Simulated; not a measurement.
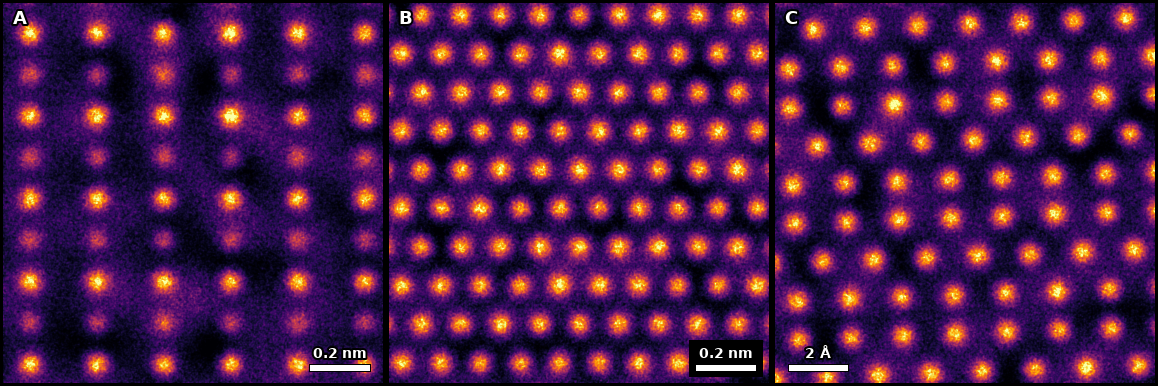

Three views of Ti (P6/mmm, No. 191) along different zone axes. Simulated incoherent Z contrast: every atom adds Z^1.7 spread by a probe of 0.60 Å full width; channelling and multiple scattering are left out. Shot noise and the speckle of an amorphous layer were added. Structure: the end point of a relaxation with DFT PBE, scalar-relativistic, plane waves, PAW.

```cif
data_structure
_symmetry_space_group_name_H-M 'P6/mmm'
_symmetry_Int_Tables_number 191
_cell_length_a 4.5793
_cell_length_b 4.5793
_cell_length_c 2.8322
_cell_angle_alpha 90.000
_cell_angle_beta 90.000
_cell_angle_gamma 120.000
_cell_volume 51.43
loop_
_atom_site_label
_atom_site_type_symbol
_atom_site_symmetry_multiplicity
_atom_site_Wyckoff_symbol
_atom_site_fract_x
_atom_site_fract_y
_atom_site_fract_z
_atom_site_occupancy
Ti1 Ti 1 a 0.00000 0.00000 0.00000 1
Ti2 Ti 2 d 0.33333 0.66667 0.50000 1
```

**Match the panels to the zone axes [102], [201] and [210].**

A is [210]: projected cell 2.29 × 2.83 Å, 90°, plane group p2mm. B is [201]: projected cell 1.35 × 1.48 Å, 117°, plane group c2mm. C is [102]: projected cell 1.78 × 3.97 Å, 90°, plane group p2mm.

Timing: the PBE cell relaxation behind this (3 atoms in its input) took 37 s on one thread (processor not recorded). The program was a development build.
